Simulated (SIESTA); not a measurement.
**A series of single points on AlRu**

System: AlRu (Pm-3m, 2 atoms in the cell).
Method: Kohn-Sham DFT of a periodic cell, PBEsol, PseudoDojo 0.4 standard, converted to PSML, no spin polarisation (SIESTA 5.4.2).

The 7 runs differ only in the geometry, by an even scaling of the cell at fixed fractional positions. The structure derives from an entry of the Crystallography Open Database.

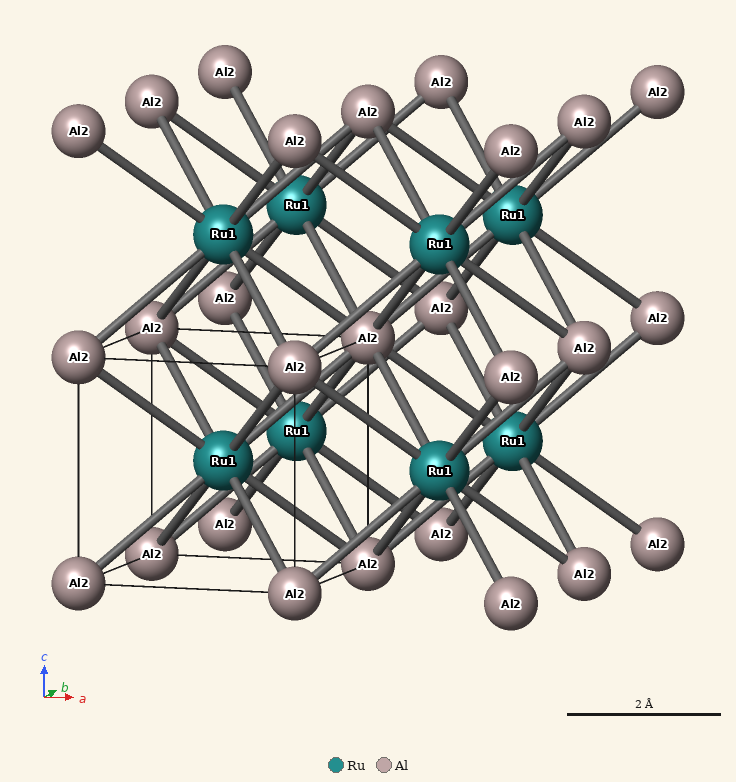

Figure 1. The structure of run 4 (ball-and-stick view of the cell of the calculation, repeated 2 × 2 × 2, seen slightly off an axis; atoms are numbered from 1 in the order of the input). An atom can appear more than once, as a periodic image.

### Input of run 4
```
SystemName                      AlRu
SystemLabel                     AlRu
NumberOfSpecies                 2
NumberOfAtoms                   2
%block ChemicalSpeciesLabel
  1  44 Ru
  2  13 Al
%endblock ChemicalSpeciesLabel

LatticeConstant                 1.0 Ang
%block LatticeVectors
     2.9916000000     0.0000000000     0.0000000000
     0.0000000000     2.9916000000     0.0000000000
     0.0000000000     0.0000000000     2.9916000000
%endblock LatticeVectors
AtomicCoordinatesFormat         Fractional
%block AtomicCoordinatesAndAtomicSpecies
     0.5000000000     0.5000000000     0.5000000000  1  Ru
     0.0000000000     0.0000000000     0.0000000000  2  Al
%endblock AtomicCoordinatesAndAtomicSpecies

%block kgrid.MonkhorstPack
    9   0   0  0.0
    0   9   0  0.0
    0   0   9  0.0
%endblock kgrid.MonkhorstPack
XC.Functional                   GGA
XC.Authors                      PBEsol
PAO.BasisSize                   DZP
PAO.EnergyShift                 0.003 Ry
Mesh.Cutoff                     800 Ry
OccupationFunction              FD
ElectronicTemperature           0.05 eV
MaxSCFIterations                120
SCF.MustConverge                false
SCF.Mixer.Method                Pulay
SCF.Mixer.Weight                0.25
SCF.Mixer.History               8
SCF.DM.Tolerance                5.0e-05
SCF.H.Tolerance                 1.0e-03 eV
WriteForces                     true
Charge.Mulliken                 end
%block PAO.Basis
  Ru 5
  n=4 0 2
    3.003 0.000
  n=5 0 2
    8.548 0.000
  n=4 1 2
    3.442 0.000
  n=5 1 1
    8.548
  n=4 2 2
    5.925 0.000
%endblock PAO.Basis
```

Command:
```bash
siesta AlRu.fdf > AlRu.out 2>&1
```

Lattice vectors (Å) and fractional positions of run 4:
```
   2.991600    0.000000    0.000000
   0.000000    2.991600    0.000000
   0.000000    0.000000    2.991600
Ru  0.500000  0.500000  0.500000
Al  0.000000  0.000000  0.000000
```

Run 2 differs from it as follows:
```diff
-     2.9916000000     0.0000000000     0.0000000000
-     0.0000000000     2.9916000000     0.0000000000
-     0.0000000000     0.0000000000     2.9916000000
+     2.9511680166     0.0000000000     0.0000000000
+     0.0000000000     2.9511680166     0.0000000000
+     0.0000000000     0.0000000000     2.9511680166
```

### Results, with one run withheld

```csv
run,volume per atom (Å³),"free energy per atom, from the lowest run given (meV)",pressure (GPa)
1,12.584,27.42,13.52
2,12.851,?,?
3,13.119,0.84,2.87
4,13.387,0.00,−1.74
5,13.655,6.41,−5.82
6,13.922,19.14,−9.35
7,14.190,37.53,−12.60
```

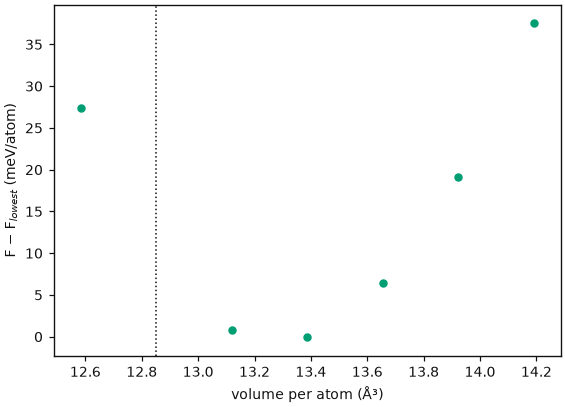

Figure 2. Free energy per atom of the runs given; the dotted line marks run 2.

Estimate the energy of run 2 from the others.

A cubic polynomial in V^(−2/3) (the Birch–Murnaghan form), fitted to the 6 runs given, misses them by at most 0.03 meV per atom. With x = V^(−2/3) − 0.17674 Å⁻², it reads F = 1.0685 − 2053.2 x + 6.4468e+05 x² + 1.3517e+06 x³ (meV per atom). At run 2 it gives 9.64 meV per atom, and the run itself gives 9.65. The slope of the fit gives a pressure −dF/dV of 7.87 GPa there, and the run prints 7.87 GPa. The fit has its minimum at 13.280 Å³ per atom, where V d²F/dV² gives 222 GPa: the bulk modulus at this level, since symmetry fixes the shape and the positions.

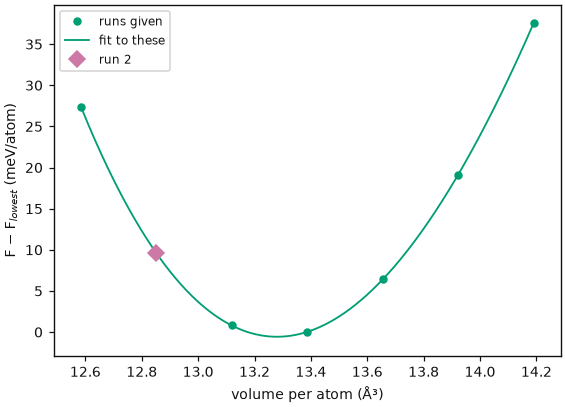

Figure 3. The fit and the withheld run.

### Some lines of the output (run 2)
```
[...]
outcell: Cell volume (Ang**3)        :     25.7029
stepf: Fermi-Dirac step function
siesta: Etot    =     -2809.428145
siesta: FreeEng =     -2809.435012
        iscf     Eharris(eV)        E_KS(eV)     FreeEng(eV)     dDmax    Ef(eV) dHmax(eV)
siesta: E_KS(eV) =            -2813.0279
siesta: E_KS - E_eggbox =     -2813.0279
siesta: Etot    =     -2813.027865
siesta: FreeEng =     -2813.042129
siesta:         Fermi =      -7.161930
siesta: Cell volume =         25.702881 Ang**3
    Orbital volume contribution        =           3.220435 eV
```

Notes: Points of doubt noted for this run: mulliken charges mean little with such far-reaching orbitals. With a small basis of atomic orbitals these values can differ much from converged plane-wave results.

Timing: 7 timed runs behind this (PBEsol single point; inputs of 2 atoms) needed 2.3 to 2.9 min of wall time each (median 2.6 min), on one thread of Arm Neoverse V1. The hosts were shared with other jobs.
